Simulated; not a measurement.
**Two runs on AlN**

System: AlN (P6₃mc, 4 atoms in the cell).
Method of run 1: DFT PBEsol, scalar-relativistic, plane waves, PAW, no spin polarisation.

The structure derives from an entry of the Crystallography Open Database. Text and figures count atoms from 1; the logs count them from 0 in places.

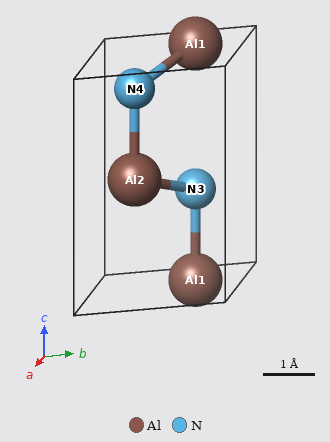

The structure (ball-and-stick view of the cell of the calculation, seen slightly off an axis; atoms are numbered from 1 in the order of the input). Near neighbours in the crystal (not all of them lie inside the picture): Al has 4 N at 1.86 to 1.91 Å; N has 4 Al at 1.86 to 1.91 Å.

**Input, run 1**
```yaml
crystal:
  lattice:
    - [3.1576671839, 0.0, 0.0]
    - [-1.5788335919, 2.7346199979, 0.0]
    - [0.0, 0.0, 4.82866]
  atoms:
    - { symbol: Al, position: [0.3333333333, 0.6666666667, 0.0] }
    - { symbol: Al, position: [0.6666666667, 0.3333333333, 0.5] }
    - { symbol: "N", position: [0.3333333333, 0.6666666667, 0.385] }
    - { symbol: "N", position: [0.6666666667, 0.3333333333, 0.885] }
basis:
  ecutwfc: 420
kpoints:
  mp_grid: { grid: [9, 9, 6] }
hamiltonian:
  xc: pbesol
scf:
  occupations: { method: gaussian, width: 0.05 }
output:
  forces: true
  stress: true
  eigenvalues: true
```

Launched with:
```bash
dft run input.yaml --threads 1 --pin off --max-ram 1228MiB --backend cpu --events-out ev --progress --plain --runs-dir out
```

Hardware: 1 thread of an x86-64 CPU, shared host.

**Output, shortened to warnings, some set-up lines, iterations and results (run 1)**
```
Basis set: ecut = 420 eV, 797 PW (Γ), exchange–correlation on 48×48×72 points (8 copies of the dense FFT grid, shifted against one another)
Symmetry: 12 space group operations
k-points: 48 of 486 (time reversal used)
Initial density: superposition of atomic densities (neutral atoms: chi_scale 0, normalization atom), corrected by the library's trained network
[...]
SCF iter   1: F=—  HF=-1811.873323 eV  |F-HF|=—  |Δ(HF+E_count)|=         —  Δρ=1.02e-2  dr2=4.63e-2  ethr=1.77e-3  ⟨swp⟩=5.4  Hψ=3739  notcnv=0
SCF iter   2: F=—  HF=-1811.860168 eV  |F-HF|=—  |Δ(HF+E_count)|=   1.32e-2  Δρ=1.33e-3  dr2=7.96e-4  ethr=2.89e-4  ⟨swp⟩=2.9  Hψ=1418  notcnv=0
SCF iter   3: F=—  HF=-1811.860012 eV  |F-HF|=—  |Δ(HF+E_count)|=   1.57e-4  Δρ=4.79e-4  dr2=5.07e-5  ethr=4.97e-6  ⟨swp⟩=2.2  Hψ=915  notcnv=0
SCF iter   4: F=—  HF=-1811.859886 eV  |F-HF|=—  |Δ(HF+E_count)|=   1.26e-4  Δρ=1.97e-5  dr2=6.09e-8  ethr=6.25e-10  ⟨swp⟩=4.9  Hψ=3213  notcnv=0
SCF iter   5: F=-1811.859886 eV  HF=-1811.859886 eV  |F-HF|=9.12e-11  |Δ(HF+E_count)|=   3.32e-8  Δρ=2.20e-6  dr2=9.40e-10  ethr=3.81e-10  ⟨swp⟩=2.1  Hψ=932  notcnv=0
SCF iter   6: F=-1811.859886 eV  HF=-1811.859886 eV  |F-HF|=2.96e-11  |Δ(HF+E_count)|=  3.06e-10  Δρ=4.48e-7  dr2=5.42e-11  ethr=5.88e-12  ⟨swp⟩=1.2  Hψ=1684  notcnv=0
SCF 1 converged in 6 iterations: F = -1811.859886 eV  dr2 = 5.42e-11
SCF converged after 6 iterations
Free energy (F): -1811.859886 eV
Harris-Foulkes:  -1811.859886 eV  (|F-HF|=2.96e-11)
Internal energy: -1811.859886 eV  (E = F + TS)
E sigma→0 (E₀):  -1811.859886 eV
Fermi energy:    9.236659 eV
--- Per-component energies (eV) ---
  E_band       = 29.173695
  E_kinetic    = 317.857305
  E_local      = -446.266891  (includes V_loc(G=0)·N_el)
  E_nonlocal   = 111.266750
  E_hartree    = 153.999265
  E_xc         = -201.486958
  E_vxc        = -215.069230  (∫ρ·V_xc dr)
  E_paw        = -1155.497510  (= ΣΔE_a)
  E_vpaw       = -46.612963  (= ΣTr[D̂ρ^β])
  E_aug_tail   = 0.000190  (compensation charges beyond the density's cutoff)
  E_ewald      = -591.826512
  E_core_change = 0.094476  (= ΣΔE_core)
  E_smearing   = -0.000000  (= −TS)
  E_closure    = 0.000000  (closes the sum)
  Σ components = -1811.859886   (vs F -1811.859886, Δ=0.00e0)
--- Forces (eV/Å), atoms counted from 1 ---
  atom   1  Al     0.00000000    -0.00000000    -0.43578719
  atom   2  Al    -0.00000000     0.00000000    -0.43578719
  atom   3  N     -0.00000000    -0.00000000     0.43578500
  atom   4  N      0.00000000     0.00000000     0.43578500
  max |Σ_I F_I| component: 4.37e-6 eV/Å
--- Stress (GPa, compression-positive) ---
       -4.760464       0.000000      -0.000000
        0.000000      -4.760464       0.000000
       -0.000000       0.000000      11.059262
  P = ⅓ Tr σ = 0.5128 GPa (5.128 kbar)
```

Run 2 used a changed input.

**The two runs side by side**

| quantity | run 1 | run 2 |
| --- | --- | --- |
| outcome | converged | converged |
| free energy per atom (eV) | −452.9650 | −452.9563 |
| gap on the mesh (eV) | 3.95 | 3.60 |
| pressure (GPa) | 0.51 | −9.94 |
| volume per atom (Å³) | 10.42 | 11.07 |
| largest force (eV/Å) | 0.436 | 0.279 |
| SCF iterations | 6 | 6 |
| irreducible k-points | 48 | 48 |
| plane waves at Γ | 797 | 845 |
| wall time (shared host) | 1.2 s | 1.1 s |

What was changed in the input?

The change (lines with − go, lines with + come):
```diff
-    - [0.0, 0.0, 4.82866]
+    - [0.0, 0.0, 5.12734]
```

With the same functional and potentials, run 2 lies 8.7 meV per atom higher. The gap on the mesh goes from 3.95 to 3.60 eV. The pressure goes from 0.51 to −9.94 GPa. The largest force goes from 0.436 to 0.279 eV/Å. The volume per atom goes from 10.42 to 11.07 Å³. The number of SCF iterations is the same. The plane waves at Γ go from 797 to 845.

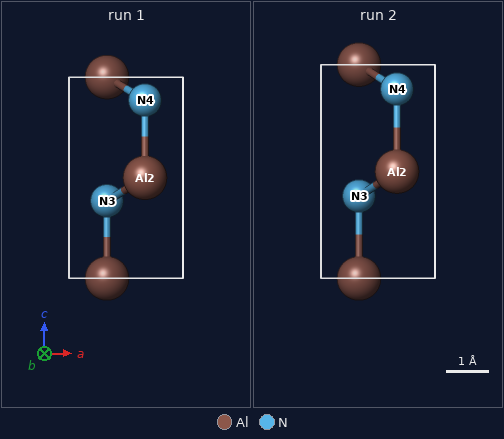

The two input geometries at one scale (ball-and-stick view of the cell of the calculation, along the b axis). The atoms keep their places relative to the cell (all moves are under 0.005 Å). The drawn cell changes as follows: a = b stay at 3.158 Å, c 4.829 → 5.127 Å (+6.2 %); the volume changes by +6.2 %. Among the contacts that change: Al–N 1.859 → 1.974 Å, Al–N 1.906 → 1.916 Å.

**Output, shortened to warnings, some set-up lines, iterations and results (run 2)**
```
Basis set: ecut = 420 eV, 845 PW (Γ), exchange–correlation on 48×48×72 points (8 copies of the dense FFT grid, shifted against one another)
Symmetry: 12 space group operations
k-points: 48 of 486 (time reversal used)
Initial density: superposition of atomic densities (neutral atoms: chi_scale 0, normalization atom), corrected by the library's trained network
[...]
SCF iter   1: F=—  HF=-1811.839242 eV  |F-HF|=—  |Δ(HF+E_count)|=         —  Δρ=1.02e-2  dr2=5.00e-2  ethr=1.77e-3  ⟨swp⟩=5.6  Hψ=3760  notcnv=0
SCF iter   2: F=—  HF=-1811.825377 eV  |F-HF|=—  |Δ(HF+E_count)|=   1.39e-2  Δρ=1.24e-3  dr2=7.62e-4  ethr=3.12e-4  ⟨swp⟩=2.9  Hψ=1425  notcnv=0
SCF iter   3: F=—  HF=-1811.825226 eV  |F-HF|=—  |Δ(HF+E_count)|=   1.52e-4  Δρ=4.57e-4  dr2=5.26e-5  ethr=4.76e-6  ⟨swp⟩=2.0  Hψ=906  notcnv=0
SCF iter   4: F=—  HF=-1811.825073 eV  |F-HF|=—  |Δ(HF+E_count)|=   1.53e-4  Δρ=2.16e-5  dr2=9.15e-8  ethr=6.25e-10  ⟨swp⟩=4.6  Hψ=3342  notcnv=0
SCF iter   5: F=-1811.825073 eV  HF=-1811.825073 eV  |F-HF|=1.64e-11  |Δ(HF+E_count)|=   2.95e-8  Δρ=1.59e-6  dr2=4.90e-10  ethr=5.72e-10  ⟨swp⟩=2.7  Hψ=1032  notcnv=0
SCF iter   6: F=-1811.825073 eV  HF=-1811.825073 eV  |F-HF|=1.82e-12  |Δ(HF+E_count)|=  1.68e-10  Δρ=1.81e-7  dr2=8.00e-12  ethr=3.06e-12  ⟨swp⟩=1.0  Hψ=1651  notcnv=0
SCF 1 converged in 6 iterations: F = -1811.825073 eV  dr2 = 8.00e-12
SCF converged after 6 iterations
Free energy (F): -1811.825073 eV
Harris-Foulkes:  -1811.825073 eV  (|F-HF|=1.82e-12)
Internal energy: -1811.825073 eV  (E = F + TS)
E sigma→0 (E₀):  -1811.825073 eV
Fermi energy:    8.256113 eV
--- Per-component energies (eV) ---
  E_band       = 20.920452
  E_kinetic    = 312.648936
  E_local      = -456.489442  (includes V_loc(G=0)·N_el)
  E_nonlocal   = 110.290535
  E_hartree    = 156.665743
  E_xc         = -199.902091
  E_vxc        = -213.051773  (∫ρ·V_xc dr)
  E_paw        = -1154.728985  (= ΣΔE_a)
  E_vpaw       = -45.809477  (= ΣTr[D̂ρ^β])
  E_aug_tail   = 0.000188  (compensation charges beyond the density's cutoff)
  E_ewald      = -580.404430
  E_core_change = 0.094476  (= ΣΔE_core)
  E_smearing   = -0.000000  (= −TS)
  E_closure    = 0.000000  (closes the sum)
  Σ components = -1811.825073   (vs F -1811.825073, Δ=0.00e0)
--- Forces (eV/Å), atoms counted from 1 ---
  atom   1  Al     0.00000000     0.00000000     0.27890506
  atom   2  Al    -0.00000000    -0.00000000     0.27890506
  atom   3  N     -0.00000000    -0.00000000    -0.27890083
  atom   4  N     -0.00000000     0.00000000    -0.27890083
  max |Σ_I F_I| component: 8.46e-6 eV/Å
--- Stress (GPa, compression-positive) ---
       -8.188301      -0.000000      -0.000000
       -0.000000      -8.188301       0.000000
       -0.000000       0.000000     -13.445762
  P = ⅓ Tr σ = -9.9408 GPa (-99.408 kbar)
```

For run 2: The cell is under a tension of 9.9 GPa at this level, so it is not at its volume of zero pressure.
